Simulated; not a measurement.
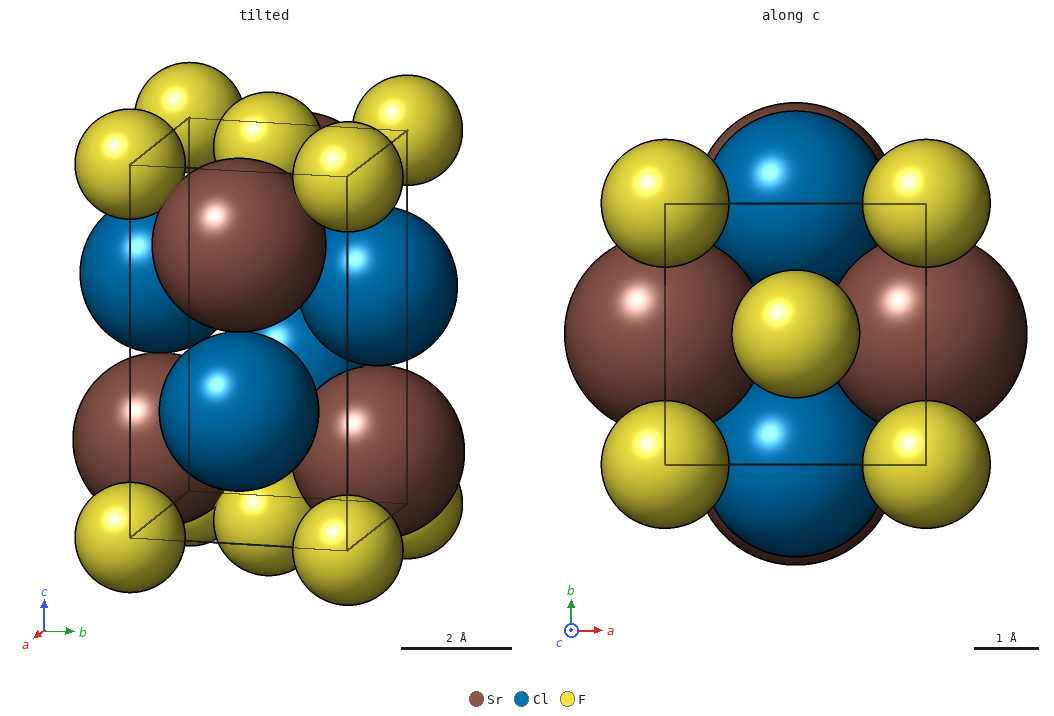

Drawn in the space-filling manner and seen slightly off an axis and along the c axis. The wireframe shows the conventional unit cell.

SrClF, space group P4/nmm (No. 129), a = 4.12 Å, b = 4.12 Å, c = 6.98 Å, α = 90.00°, β = 90.00°, γ = 90.00°.

The calculation used DFT, PBE with spin-orbit coupling, plane waves, PAW, with 420 eV cutoff, 6×6×4 k-mesh, no moments seeded, so the run stays non-magnetic, spinor wavefunctions.

> Is the electronic structure metallic or gapped?

An insulator at this level, with a gap of 5.90 eV, direct.

> Would the cell expand or shrink if it could?

The computed pressure is 1.7 GPa (compressed: it would expand).

The structure comes from a structure as deposited in the Crystallography Open Database. Earlier steps of the study may have refined or changed the cell and positions. It went into a calculation with the program.
